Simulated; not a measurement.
**CuPt$_{8}$Se$_{18}$ (cell charge +1, with a compensating background) (cell with a defect): density, localisation and related maps**

```
Cu Pt Se
1.0
    -5.62734   -3.24895    6.50133
     5.62734   -3.24895    6.50133
     0.00000    6.49789    6.50133
Cu Pt Se
1 8 18
Direct
  0.66637 0.00017 0.33284
  0.66614 0.66678 0.66568
  0.33350 0.33355 0.33308
  0.99914 0.66680 0.33265
  0.33329 0.00015 0.66584
  0.66653 0.33350 0.00005
  0.33265 0.66665 0.99914
  0.00003 0.33367 0.66655
  0.99937 0.00012 0.99976
  0.71125 0.71538 0.37779
  0.71102 0.37755 0.71091
  0.38208 0.04572 0.37787
  0.04437 0.37757 0.37754
  0.37605 0.71005 0.71015
  0.71138 0.04563 0.04856
  0.37652 0.37772 0.04309
  0.04418 0.04480 0.71062
  0.04368 0.71003 0.04254
  0.62145 0.28499 0.28800
  0.62122 0.95462 0.61710
  0.28823 0.62280 0.28815
  0.95063 0.95467 0.28769
  0.28899 0.29023 0.62318
  0.62167 0.62276 0.95478
  0.28851 0.95553 0.95495
  0.95615 0.62262 0.62267
  0.95662 0.29019 0.95552
```

The program warned that a starting moment wasn't kept; spin-polarised, but the moments vanished.

Method: DFT PBE, scalar-relativistic, plane waves, PAW.

Core electrons are frozen (PAW), and the valence fields are smoothed inside the atomic spheres.

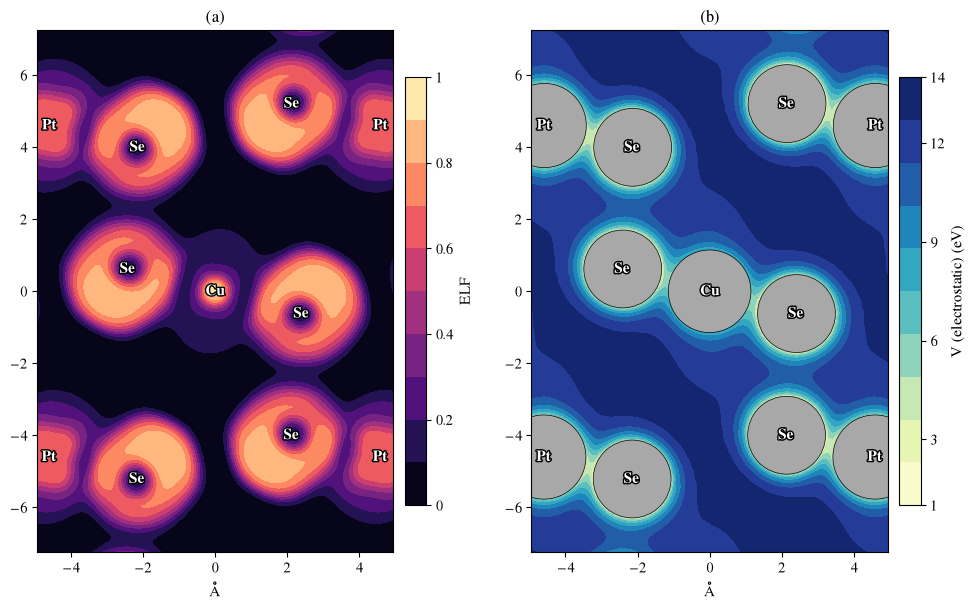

Figure 1. (a) ELF; (b) electrostatic potential energy of an electron on the (101̄) plane of the calculation cell. Grey discs cover the atomic cores in the potential map.

Interpret the plot.

Atoms in the plane: Cu, Pt and Se. Cu–Se (2.49 Å): the ELF is about 0.60 at the midpoint. Pt–Se (2.53 Å): the ELF is about 0.50 at the midpoint. The features right at Cu and Pt lie inside the PAW spheres, where the map follows smoothed inner orbitals and isn't to be read closely. Outside the cores the potential energy rises away from the atoms and is highest about 2.9 Å from the nearest atoms; its zero is arbitrary.

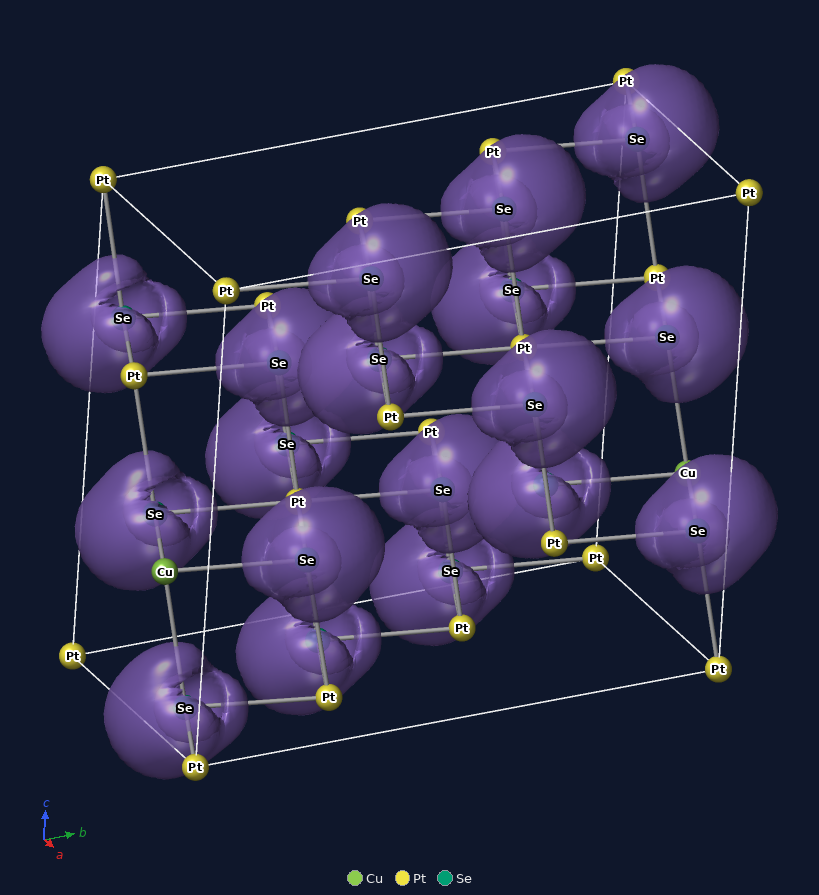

Figure 2. Isosurface of the electron localisation function at 0.7 (purple), seen slightly off an axis. Core shells and regions of very low density are left out. Sticks mark near contacts.

Where are the electrons localised?

At this value the surface marks out 18 regions wrapped around Se (the valence shell of each), counted in one cell of 27 atoms. Regions shared between cells count once. Profiles from the grid: Cu–Se (2.48 Å): the ELF is about 0.60 at the midpoint. Pt–Se (2.51 Å): the ELF is about 0.50 at the midpoint.

The PBE relaxation behind this (27 atoms in its input) took 2.4 min (wall time) on 4 threads of virtual AMD Turin (Zen 5), with a peak memory of 4.1 GiB. Launch command: `dft run input.yaml --threads 4 --pin off --max-ram 10240MiB --backend cpu --events-out ev --progress --plain --runs-dir out`. The host was shared, and the program was a development build.
